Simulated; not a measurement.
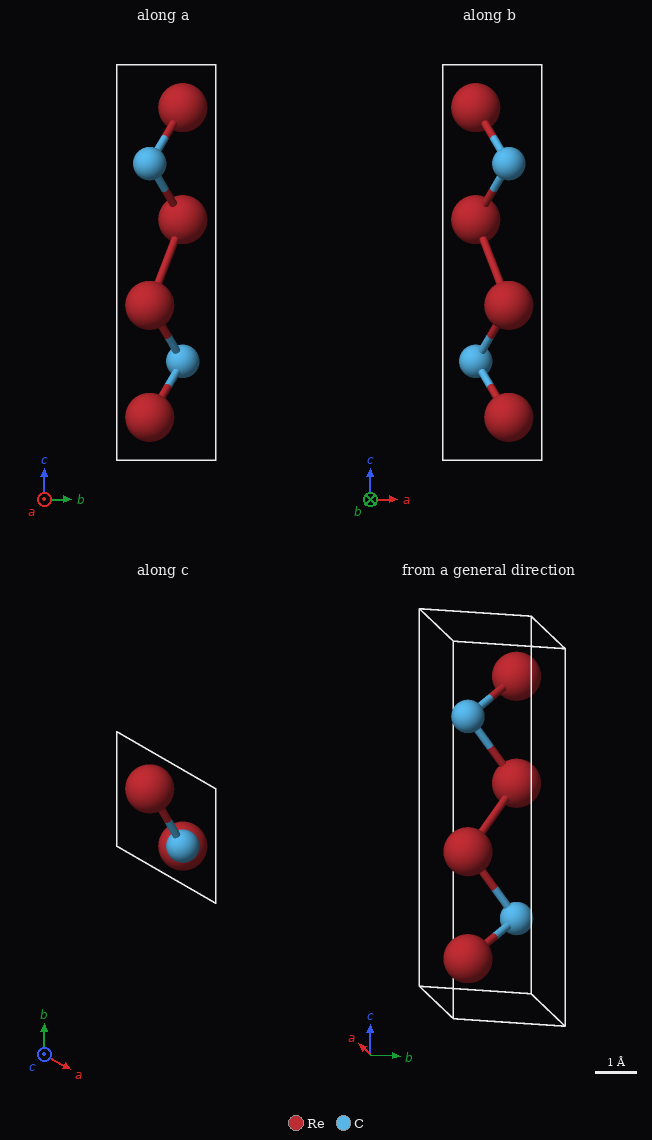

An orthographic ball-and-stick view of the structure, along the a axis, along the b axis, along the c axis and from a general direction. The wireframe shows the conventional unit cell.

Contacts drawn as bonds: C–Re up to 2.72 Å, Re–Re up to 2.78 Å (cut-off distances).

Formula?

Answer. Re2C. The cell holds 4 Re, 2 C, counting shared atoms by their share.

What are the crystal system and the lattice centring?

Answer. Primitive hexagonal.

Which of the 230 space groups is it?

Answer. P6_3/mmc (No. 194), with Re on 4f and C on 2c.

The structure comes from a structure listed in the Materials Project. Earlier steps of the study may have refined or changed the cell and positions. It was run through an electronic-structure code as a DFT input.

Run time: the PBE single point behind this (6 atoms in its input) took 1.5 s on 2 threads of Intel Xeon Platinum 8581C (Emerald Rapids), with a peak memory of 0.42 GiB. The host was shared with other jobs. The program was a development build.
